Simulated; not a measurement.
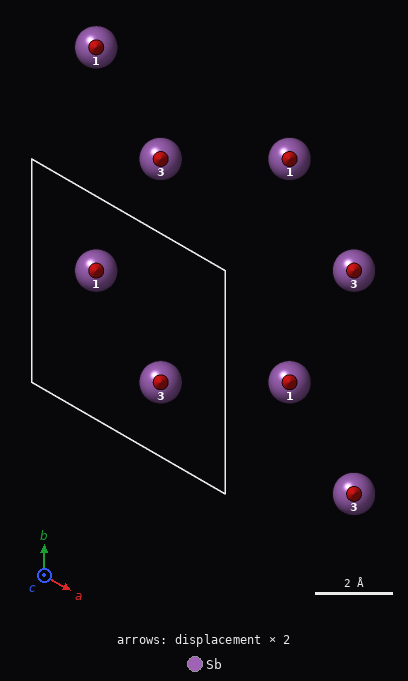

This is a relaxation of a crystal of Sb (a generated structure, set up in P6_3/mmc) (coarse preliminary run). The starting structure is drawn; red arrows show the displacements (the part carried along by the change of the cell is left out), 2 times their true length.

Style: ball-and-stick. Shown: the cell of the calculation, repeated 2 × 2 × 1 with one cell outlined, along the c axis.

Case: N → Sb on all its sites, cell and atoms relaxed.

These are results of DFT PBE+D3(BJ), scalar-relativistic, plane waves, PAW, not measurements.

Input
```yaml
crystal:
  lattice:
    - [5.8659194327, 0.0, 0.0]
    - [-2.9329597163, 5.0800352452, 0.0]
    - [0.0, 0.0, 11.3927057616]
  atoms:
    - { symbol: Sb, position: [0.3333333333, 0.6666666667, 0.3242381808] }
    - { symbol: Sb, position: [0.3333333333, 0.6666666667, 0.1757618192] }
    - { symbol: Sb, position: [0.6666666667, 0.3333333333, 0.8242381808] }
    - { symbol: Sb, position: [0.6666666667, 0.3333333333, 0.6757618192] }
basis:
  ecutwfc: 420
kpoints:
  mp_grid: { grid: [6, 6, 2] }
hamiltonian:
  xc: pbe
  dispersion: d3bj
scf:
  occupations: { method: gaussian, width: 0.1 }
output:
  forces: true
  stress: true
  eigenvalues: true
relax:
  adjacent_minimum: "off"
  f_tol: 0.05
  max_steps: 60
  cell: { stress_tol: 0.5 }
```

Command:
```bash
dft run input.yaml --threads 1 --pin off --max-ram 2560MiB --backend cpu --events-out ev --progress --plain --runs-dir out
```

What did the optimiser do to the structure, and how much energy did it gain?

Answer. The largest moves relative to the cell, 1.02 Å, are those of Sb1, Sb2, Sb3 and Sb4. Sb1 goes along +c. Cell: a = b 5.866 → 4.108 Å (−30.0 %), c 11.393 → 10.452 Å (−8.3 %). Volume −55.0 %. Among the contacts that change: Sb1–Sb4 5.245 → 2.880 Å, Sb1–Sb2 1.692 → 3.591 Å. New near contacts form: Sb1–Sb4 (5.24 → 2.88 Å), Sb2–Sb3 (5.24 → 2.88 Å). Near contacts open: Sb1–Sb2 (1.69 → 3.59 Å), Sb3–Sb4 (1.69 → 3.59 Å). The space group stays P6_3/mmc (No. 194). After 16 accepted moves (18 points after the start) the energy has fallen by 10114 meV per atom. Largest force component: 73 eV/Å at the start, 0.0056 eV/Å at the end. The pressure goes from 38.60 to −0.13 GPa. The line search rejected the trial step at point 14 of the run, counted from 0. At 1 point the geometry stayed and the basis and grid were re-selected for the new cell (energy shift of 1.5 meV per atom at most each time). The run took 2.8 min on 1 thread of Intel(R) Xeon(R) Platinum 8488C (Sapphire Rapids), with other jobs on the host, peak memory 0.57 GiB.
